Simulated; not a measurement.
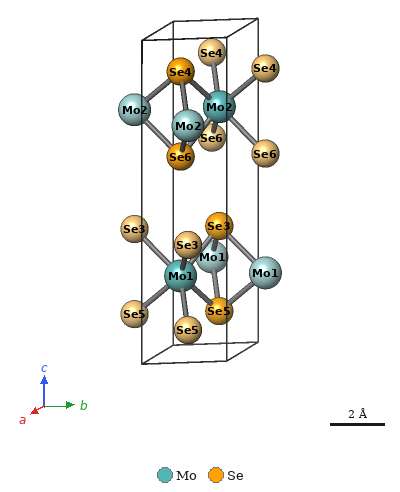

**Figure 1.** The input geometry of run A (ball-and-stick view of the cell of the calculation, seen slightly off an axis; neighbours outside the cell are drawn fainter; atoms are numbered from 1 in the order of the input). Near neighbours in the crystal (not all of them lie inside the picture): Mo has 6 Se at 2.49 Å; Se has 3 Mo at 2.49 Å.

**Mending a geometry relaxation on MoSe2**

System: MoSe2 (P6₃/mmc, 6 atoms in the cell, total charge −6).
Method of run A: DFT, PBE, dispersion d3bj, plane waves, PAW, no spin polarisation.

The structure derives from a Materials Project entry. Some settings of this run were made unusual or wrong on purpose. Text and figures count atoms from 1; the logs count them from 0 in places.

## Input file, run A
```yaml
crystal:
  lattice:
    - [3.2279232033, 0.0, 0.0]
    - [-1.6139616017, 2.7954634956, 0.0]
    - [0.0, 0.0, 12.5468085937]
  atoms:
    - { symbol: Mo, position: [0.6666666667, 0.3333333333, 0.25] }
    - { symbol: Mo, position: [0.3333333333, 0.6666666667, 0.75] }
    - { symbol: Se, position: [0.3333333333, 0.6666666667, 0.3814291435] }
    - { symbol: Se, position: [0.6666666667, 0.3333333333, 0.8814291435] }
    - { symbol: Se, position: [0.3333333333, 0.6666666667, 0.1185708565] }
    - { symbol: Se, position: [0.6666666667, 0.3333333333, 0.6185708565] }
basis:
  ecutwfc: 420
kpoints:
  mp_grid: { grid: [9, 9, 2] }
hamiltonian:
  xc: pbe
  dispersion: d3bj
scf:
  occupations: { method: gaussian, width: 0.02 }
  max_iter: 50
output:
  forces: true
  eigenvalues: true
  stress: true
relax:
  adjacent_minimum: "off"
  f_tol: 0.008
  max_steps: 40
total_charge: -6
```

Command:
```bash
dft run input.yaml --threads 1 --pin off --max-ram 2560MiB --backend cpu --events-out ev --progress --plain --runs-dir out
```

Hardware: 1 thread of Intel Xeon @ 2.50GHz (Skylake/Cascade Lake), 192 GiB of memory available, shared host.

## Output, shortened to warnings, some set-up lines, iterations and results (run A)
```
Warning: output.stress: scf.convergence.dr2_threshold = 6.4e-8 eV (the default of a walk held to its f_tol) is looser than the 6e-10 eV advised for a printed stress (1e-10 eV for each atom of the cell: 6). What an SCF threshold leaves in a stress goes as its square root, and in the free energy as the threshold itself, and one threshold admits the most on a small cell: of the crystals measured, …
Basis set: ecut = 420 eV, 2273 PW (Γ), exchange–correlation on 48×48×180 points (8 copies of the dense FFT grid, shifted against one another)
Symmetry: 24 space group operations
k-points: 24 of 162
Initial density: superposition of atomic densities (neutral atoms scaled as one to the charged cell's electrons: chi_scale 0, normalization atom), corrected by the library's trained network
[...]
SCF iter   1: F=—  HF=-31730.196448 eV  |F-HF|=—  |Δ(HF+E_count)|=         —  Δρ=2.15e-1  dr2=9.76e1  ethr=1.77e-3  ⟨swp⟩=6.0  Hψ=4939  notcnv=0
SCF iter   2: F=—  HF=-31705.439433 eV  |F-HF|=—  |Δ(HF+E_count)|=    2.48e1  Δρ=9.28e-2  dr2=1.16e1  ethr=1.77e-3  ⟨swp⟩=4.5  Hψ=4430  notcnv=0  defer=98
SCF iter   3: F=—  HF=-31700.883502 eV  |F-HF|=—  |Δ(HF+E_count)|=    4.56e0  Δρ=2.61e-2  dr2=7.14e-1  ethr=1.77e-3  ⟨swp⟩=3.5  Hψ=3051  notcnv=0  defer=90
SCF iter   4: F=—  HF=-31700.806124 eV  |F-HF|=—  |Δ(HF+E_count)|=   7.74e-2  Δρ=1.42e-2  dr2=3.78e-1  ethr=7.28e-4  ⟨swp⟩=2.4  Hψ=2840  notcnv=0  defer=98
SCF iter   5: F=—  HF=-31700.803008 eV  |F-HF|=—  |Δ(HF+E_count)|=   3.12e-3  Δρ=4.69e-3  dr2=4.48e-2  ethr=3.85e-4  ⟨swp⟩=2.6  Hψ=1815  notcnv=0  defer=98
[... 27 lines ...]
SCF iter   4: F=—  HF=-31701.943553 eV  |F-HF|=—  |Δ(HF+E_count)|=   5.34e-6  Δρ=4.66e-5  dr2=4.40e-6  ethr=4.15e-8  ⟨swp⟩=2.7  Hψ=2336  notcnv=0  defer=99
SCF iter   5: F=—  HF=-31701.943552 eV  |F-HF|=—  |Δ(HF+E_count)|=   1.46e-6  Δρ=1.42e-5  dr2=1.03e-6  ethr=4.49e-9  ⟨swp⟩=2.0  Hψ=2439  notcnv=0  defer=99
SCF iter   6: F=-31701.943552 eV  HF=-31701.943552 eV  |F-HF|=4.42e-8  |Δ(HF+E_count)|=   1.96e-8  Δρ=6.96e-6  dr2=5.34e-8  ethr=6.53e-11  ⟨swp⟩=6.4  Hψ=6037  notcnv=0
SCF 4 converged in 6 iterations: F = -31701.943552 eV  dr2 = 5.34e-8
relax step   4: F+E_penalty+E_count = -31701.94355192 eV  Δ(F+E_penalty+E_count) = -9.376e-5 eV  max|allowed force component| = 8.791e-4 eV/Å  Δτ_max = 0.0019 Å  (6 SCF …
SCF converged after 6 iterations
Free energy (F): -31701.943552 eV
Harris-Foulkes:  -31701.943552 eV  (|F-HF|=4.42e-8)
Internal energy: -31701.940865 eV  (E = F + TS)
E sigma→0 (E₀):  -31701.942209 eV
Entropy (-TS):   -0.002687 eV (-0.448 meV/atom)
Fermi energy:    16.183519 eV
--- Per-component energies (eV) ---
  E_band       = -1380.459728
  E_kinetic    = 1489.924648
  E_local      = -10297.890245  (includes V_loc(G=0)·N_el)
  E_nonlocal   = -2086.086942
  E_hartree    = 4931.813813
  E_xc         = -858.366537
  E_vxc        = -948.110027  (∫ρ·V_xc dr)
  E_paw        = -14045.892355  (= ΣΔE_a)
  E_vpaw       = 598.067201  (= ΣTr[D̂ρ^β])
  E_aug_tail   = -0.002289  (compensation charges beyond the density's cutoff)
  E_ewald      = -10832.429266
  E_disp       = -3.011692  (pairwise vdW)
  E_smearing   = -0.002687  (= −TS)
  E_closure    = 0.000000  (closes the sum)
  E_deformation_potential = -118.104959  (in the stress; not in F)
  Σ components = -31701.943552   (vs F -31701.943552, Δ=0.00e0)
--- Forces (eV/Å), atoms counted from 1 ---
  atom   1  Mo    -0.00000000    -0.00000000     0.00000000
  atom   2  Mo     0.00000000     0.00000000     0.00000000
  atom   3  Se     0.00000000    -0.00000000     0.00087906
  atom   4  Se    -0.00000000     0.00000000     0.00087906
  atom   5  Se     0.00000000    -0.00000000    -0.00087906
  atom   6  Se    -0.00000000     0.00000000    -0.00087906
  max |Σ_I F_I| component: 3.47e-18 eV/Å
--- Stress (GPa, compression-positive) ---
       -5.898809      -0.000000       0.000000
       -0.000000      -5.898809       0.000000
        0.000000       0.000000       2.694818
  P = ⅓ Tr σ = -3.0343 GPa (-30.343 kbar)
--- Relaxed structure (4 steps of the walk, 4 accepted, 0 SCFs on fresh bases) ---
  F+E_penalty+E_count = -31701.94355192 eV   max|allowed force component| = 8.791e-4 eV/Å
  atoms:
    - { symbol: Mo, position: [0.6666666666666666, 0.33333333333333337, 0.25] }
    - { symbol: Mo, position: [0.33333333333333337, 0.6666666666666667, 0.75] }
    - { symbol: Se, position: [0.33333333333333337, 0.6666666666666667, 0.3975703235412271] }
    - { symbol: Se, position: [0.6666666666666666, 0.33333333333333337, 0.8975703235412271] }
    - { symbol: Se, position: [0.33333333333333337, 0.6666666666666667, 0.10242967645877292] }
    - { symbol: Se, position: [0.6666666666666666, 0.33333333333333337, 0.6024296764587729] }
```

**What should be changed in this input?**

This input holds a deliberate fault: a charge that the system can't hold (`total_charge`). The cell cannot bind or give up so many electrons; the background charge dominates. The program still converged, but the numbers can't be taken as results for the intended system. Warnings of the run: the SCF threshold is looser than advised for the printed stress.

A run of the same system that converges differs from this input as follows (lines with − go, lines with + come):
```diff
-  max_iter: 50
-total_charge: -6
```

## Output, shortened to warnings, some set-up lines, iterations and results (run B)
```
Warning: output.stress: scf.convergence.dr2_threshold = 6.4e-8 eV (the default of a walk held to its f_tol) is looser than the 6e-10 eV advised for a printed stress (1e-10 eV for each atom of the cell: 6). What an SCF threshold leaves in a stress goes as its square root, and in the free energy as the threshold itself, and one threshold admits the most on a small cell: of the crystals measured, …
Basis set: ecut = 420 eV, 2273 PW (Γ), exchange–correlation on 48×48×180 points (8 copies of the dense FFT grid, shifted against one another)
Symmetry: 24 space group operations
k-points: 24 of 162
Initial density: superposition of atomic densities (neutral atoms: chi_scale 0, normalization atom), corrected by the library's trained network
[...]
SCF iter   1: F=—  HF=-31795.057894 eV  |F-HF|=—  |Δ(HF+E_count)|=         —  Δρ=5.30e-3  dr2=1.46e-2  ethr=1.77e-3  ⟨swp⟩=6.3  Hψ=4739  notcnv=0  defer=1
SCF iter   2: F=—  HF=-31795.066010 eV  |F-HF|=—  |Δ(HF+E_count)|=   8.12e-3  Δρ=3.00e-3  dr2=3.16e-3  ethr=1.59e-5  ⟨swp⟩=2.0  Hψ=2179  notcnv=0  defer=50
SCF iter   3: F=—  HF=-31795.068835 eV  |F-HF|=—  |Δ(HF+E_count)|=   2.83e-3  Δρ=1.55e-3  dr2=9.64e-4  ethr=3.43e-6  ⟨swp⟩=2.1  Hψ=1728  notcnv=0  defer=50
SCF iter   4: F=—  HF=-31795.069902 eV  |F-HF|=—  |Δ(HF+E_count)|=   1.07e-3  Δρ=1.02e-4  dr2=8.18e-6  ethr=1.05e-6  ⟨swp⟩=2.0  Hψ=1755  notcnv=0  defer=50
SCF iter   5: F=-31795.069910 eV  HF=-31795.069910 eV  |F-HF|=2.14e-7  |Δ(HF+E_count)|=   8.05e-6  Δρ=3.53e-5  dr2=1.54e-6  ethr=8.89e-9  ⟨swp⟩=2.0  Hψ=2350  notcnv=0  …
[... 20 lines ...]
SCF iter   3: F=—  HF=-31795.123828 eV  |F-HF|=—  |Δ(HF+E_count)|=   7.32e-7  Δρ=2.59e-5  dr2=7.09e-7  ethr=6.37e-9  ⟨swp⟩=2.0  Hψ=1980  notcnv=0  defer=50
SCF iter   4: F=—  HF=-31795.123829 eV  |F-HF|=—  |Δ(HF+E_count)|=   1.79e-7  Δρ=1.12e-5  dr2=1.72e-7  ethr=7.71e-10  ⟨swp⟩=2.0  Hψ=1660  notcnv=0  defer=50
SCF iter   5: F=-31795.123829 eV  HF=-31795.123829 eV  |F-HF|=3.83e-8  |Δ(HF+E_count)|=   1.24e-8  Δρ=4.74e-6  dr2=5.02e-8  ethr=9.92e-11  ⟨swp⟩=8.1  Hψ=5168  notcnv=0
SCF 4 converged in 5 iterations: F = -31795.123829 eV  dr2 = 5.02e-8
relax step   4: F+E_penalty+E_count = -31795.12382865 eV  Δ(F+E_penalty+E_count) = -1.629e-4 eV  max|allowed force component| = 2.945e-3 eV/Å  Δτ_max = 0.0023 Å  (5 SCF …
SCF converged after 5 iterations
Free energy (F): -31795.123829 eV
Harris-Foulkes:  -31795.123829 eV  (|F-HF|=3.83e-8)
Internal energy: -31795.123829 eV  (E = F + TS)
E sigma→0 (E₀):  -31795.123829 eV
Fermi energy:    14.044521 eV
--- Per-component energies (eV) ---
  E_band       = -1520.440299
  E_kinetic    = 1364.750043
  E_local      = -10995.052258  (includes V_loc(G=0)·N_el)
  E_nonlocal   = -2095.705685
  E_hartree    = 5237.657642
  E_xc         = -788.335651
  E_vxc        = -856.962952  (∫ρ·V_xc dr)
  E_paw        = -14048.250209  (= ΣΔE_a)
  E_vpaw       = 587.205354  (= ΣTr[D̂ρ^β])
  E_aug_tail   = -0.002341  (compensation charges beyond the density's cutoff)
  E_ewald      = -10467.175108
  E_disp       = -3.010263  (pairwise vdW)
  E_smearing   = -0.000000  (= −TS)
  E_closure    = 0.000000  (closes the sum)
  Σ components = -31795.123829   (vs F -31795.123829, Δ=0.00e0)
--- Forces (eV/Å), atoms counted from 1 ---
  atom   1  Mo     0.00000000     0.00000000     0.00000000
  atom   2  Mo    -0.00000000    -0.00000000     0.00000000
  atom   3  Se     0.00000000    -0.00000000    -0.00294514
  atom   4  Se     0.00000000     0.00000000    -0.00294514
  atom   5  Se    -0.00000000    -0.00000000     0.00294514
  atom   6  Se    -0.00000000     0.00000000     0.00294514
  max |Σ_I F_I| component: 1.27e-17 eV/Å
--- Stress (GPa, compression-positive) ---
        3.924972      -0.000000       0.000000
       -0.000000       3.924972       0.000000
        0.000000       0.000000       1.670210
  P = ⅓ Tr σ = 3.1734 GPa (31.734 kbar)
--- Relaxed structure (4 steps of the walk, 4 accepted, 0 SCFs on fresh bases) ---
  F+E_penalty+E_count = -31795.12382865 eV   max|allowed force component| = 2.945e-3 eV/Å
  atoms:
    - { symbol: Mo, position: [0.6666666666666666, 0.33333333333333337, 0.25] }
    - { symbol: Mo, position: [0.33333333333333337, 0.6666666666666667, 0.75] }
    - { symbol: Se, position: [0.33333333333333337, 0.6666666666666667, 0.38447593050819023] }
    - { symbol: Se, position: [0.6666666666666666, 0.33333333333333337, 0.8844759305081903] }
    - { symbol: Se, position: [0.33333333333333337, 0.6666666666666667, 0.11552406949180977] }
    - { symbol: Se, position: [0.6666666666666666, 0.33333333333333337, 0.6155240694918097] }
```

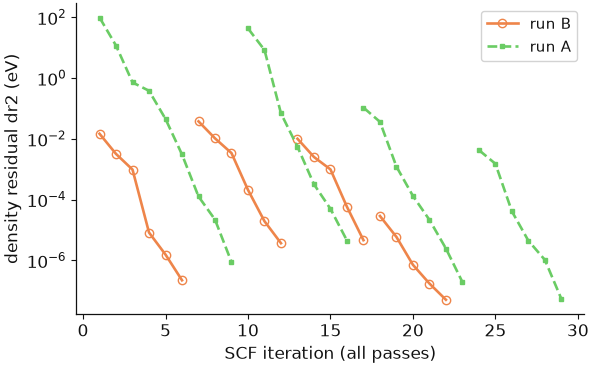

**Figure 2.** Convergence of the two runs: density residual dr2 against the SCF iteration. A break in a curve parts two SCF passes. Run B takes 22 iterations in all, and run A takes 29.

## The two runs side by side

| quantity | run A | run B |
| --- | --- | --- |
| outcome | converged | converged |
| free energy per atom (eV) | −5283.6573 | −5299.1873 |
| energy per atom, smearing taken to zero (eV) | −5283.6570 | −5299.1873 |
| gap on the mesh (eV) | 0.00 | 0.79 |
| pressure (GPa) | −3.03 | 3.17 |
| largest force (eV/Å) | 0.001 | 0.003 |
| SCF iterations | 29 | 22 |
| irreducible k-points | 24 | 24 |
| wall time (shared host) | 55 s | 48 s |

The total energies belong to different systems, so their difference says nothing on which is more stable or more accurate. A gap of 0.79 eV opens on the mesh, where run A has none. The pressure goes from −3.03 to 3.17 GPa. A charged cell is computed with a uniform neutralising background, so its energy and pressure depend on the cell and aren't those of a real crystal. The SCF takes 22 iterations over all geometry steps against 29.

Notes on run B: Warnings of the run: the SCF threshold is looser than advised for the printed stress.
